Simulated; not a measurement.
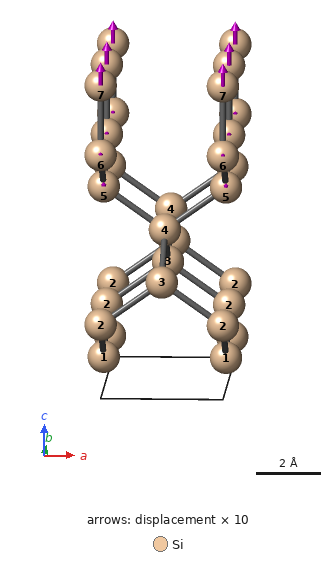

This is a constrained relaxation of a slab of composition Si (cut from the Fd-3m phase). The starting structure is drawn; purple arrows show the displacements, magnified 10 times.

A ball-and-stick model of the 1 × 2 repeat of the cell, outlined in the plane, without the vacuum, seen from a free direction.

Case: Si put at a top Si site. The slab is the (1 0 0) face of Si with Si on it. 3 atoms are held fixed.

Method: DFT PBEsol, scalar-relativistic, plane waves, PAW. Set-up: plane-wave cutoff 420 eV; k-point mesh 8 × 8 × 1; occupations gaussian; smearing width 0.05 eV; collinear spin; dipole correction; atoms relaxed in a fixed cell; force threshold 0.03 eV/Å; at most 70 steps.

### Describe the change and its energy.

The atom that moves furthest is Si7 (0.073 Å along the normal (+c)). The cell doesn't change. Near-neighbour distances that change, for instance: Si6–Si7 2.220 → 2.284 Å, Si4–Si5 2.354 → 2.365 Å. Over 2 accepted moves (3 points after the start) the energy falls by 26.1 meV per cell of the calculation. Largest force component left free by the constraints: 0.78 eV/Å at the start, 0.0088 eV/Å at the end. 1 step only repeated the SCF at the same geometry. The program noted that the starting moments weren't kept.

Limits of the set-up: the periodic images lie only 3.8 Å apart, so the values are limited by the cell's size.

Cost: the PBEsol relaxation behind this (7 atoms in its input) took 3.2 min (wall time) on one thread of Intel Xeon 6975P-C (Granite Rapids), with a peak memory of 0.77 GiB. Command: `dft run input.yaml --threads 1 --pin off --max-ram 2560MiB --backend cpu --events-out ev --progress --plain --runs-dir out`. The host was shared, so the time is rough. The program was a development build.
